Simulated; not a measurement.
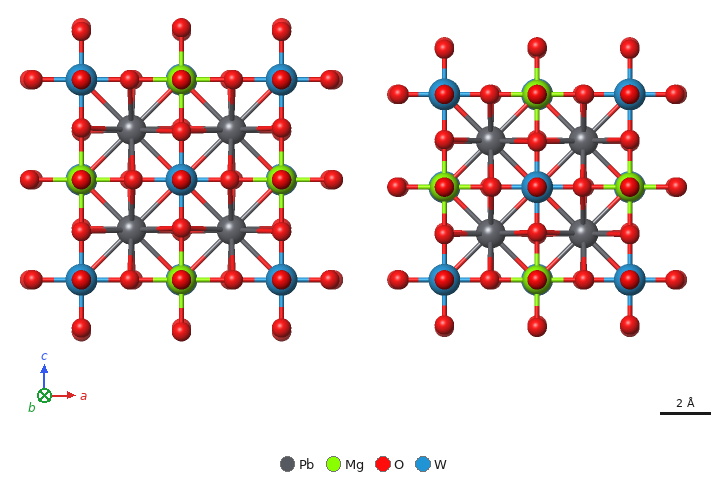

Two geometries of solid MgPb₂WO₆ (set up in Fm-3m) (coarse preliminary run), drawn at one scale. One is the start of a relaxation, the other its converged end. A ball-and-stick model of the conventional cell (4 times the calculation's cell), seen along the b axis. Lengths and directions refer to the drawn axes.

All numbers below come from DFT PBE, scalar-relativistic, plane waves, PAW. (plane-wave cutoff 420 eV; k-point mesh 6 × 6 × 6; occupations gaussian; smearing width 0.1 eV; no spin polarisation; cell and atoms relaxed; force threshold 0.05 eV/Å; at most 50 steps)

Q: Which one is relaxed?

A: The left one is the relaxed one. The largest moves relative to the cell, 0.024 Å, are those of O atoms. Pb and W and Mg stay in place. The drawn cell changes as follows: a = b = c 7.454 → 8.047 Å (+8.0 %); the volume changes by +25.8 %. Some distances before and after: O–Pb 2.636 → 2.846 Å, Mg–O 1.911 → 2.087 Å, O–W 1.816 → 1.937 Å. The space group stays Fm-3m (No. 225). Over 5 accepted moves (7 points after the start) the energy falls by 387 meV per atom. Largest force component: 2.8 eV/Å at the start, 0.042 eV/Å at the end. Pressure: 59.48 GPa at the start and −0.03 GPa at the end. The SCF was repeated twice at an unchanged geometry on a basis and grid sized afresh for the cell, which shifted the energy by 28.9 meV per atom at most.

Timing: the PBE cell relaxation behind this (10 atoms in its input) took 11 s of wall time on 8 threads of Arm Neoverse V1, with a peak memory of 0.71 GiB. The command was `dft run input.yaml --threads 8 --pin off --max-ram 14336MiB --backend cpu --events-out ev --progress --plain --runs-dir out`. The host was shared with other jobs. The program was a development build.
